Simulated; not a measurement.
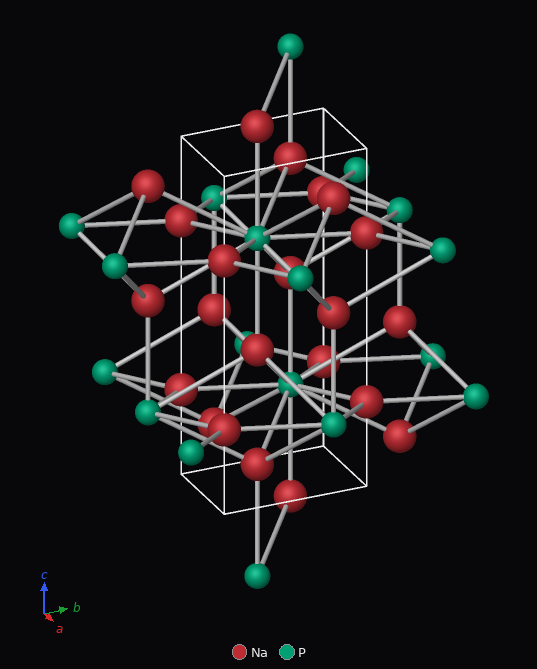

Drawn in the ball-and-stick manner and seen slightly off an axis. The lines enclose the conventional unit cell; boundary atoms appear with their images. Every bond is drawn to its end, so some atoms lie outside the box.

Na₃P, space group P6_3/mmc (No. 194), a = 4.929 Å, b = 4.929 Å, c = 8.774 Å, α = 90.00°, β = 90.00°, γ = 120.00°. Its origin is a structure listed in the Materials Project. Earlier steps of the study may have refined or changed the cell and positions. It went into a calculation with the program.

This one geometry was computed with an electronic-structure code (DFT, plane waves, PAW) at six levels of theory: PBE, LDA, PBE0, HSE06, r2SCANh and r2SCAN. It was relaxed beforehand with r2SCAN.

Q: Which level gives the highest pressure at this volume, and what does that say about its equilibrium volume?

A: Highest: PBE (0.6 GPa), which points to the largest equilibrium volume. Lowest, with the smallest volume: LDA (-1.5 GPa). Levels within 0.5 GPa of each other can't be told apart.

Q: How does the band gap change with the level of theory?

A: LDA: a gap of 0.37 eV, direct; PBE: a gap of 0.48 eV, direct; r2SCAN: a gap of 0.98 eV, direct; HSE06: a gap of 1.10 eV, direct; r2SCANh: a gap of 1.38 eV, direct; PBE0: a gap of 1.68 eV, direct.

Q: Collect the results in a table.

A:
| level | cutoff (eV) | k-mesh of the run's cell | gap (eV) | pressure (GPa) |
| --- | --- | --- | --- | --- |
| PBE | 420 | 6×6×4 | 0.48 | 0.6 |
| LDA | 420 | 6×6×4 | 0.37 | -1.5 |
| PBE0 | 420 | 6×6×2 | 1.68 | 0.0 |
| HSE06 | 420 | 6×6×2 | 1.10 | 0.0 |
| r2SCANh | 500 | 6×6×2 | 1.38 | -0.1 |
| r2SCAN | 500 | 6×6×4 | 0.98 | 0.0 |

Gaps are taken on the k-mesh, the band path or extra points of each run.

Wall times with 8 atoms in the input: LDA single point, 3.5 s on 2 threads; r2SCAN single point, 6.2 s on 2 threads; PBE band structure, 6.5 s on 2 threads; PBE0 single point, 29 s on one NVIDIA H100 GPU, with 2 threads; HSE06 single point, 32 s on one NVIDIA H100 GPU, with 2 threads; r2SCANh single point, 1.7 min on one NVIDIA H100 GPU, with 2 threads. They ran on 2 threads of AMD EPYC 7R13 (Zen 3), plus one NVIDIA H100 GPU for 3 of the runs. The times give a sense of scale, and aren't a controlled comparison. The hosts were shared, and the program was a development build.
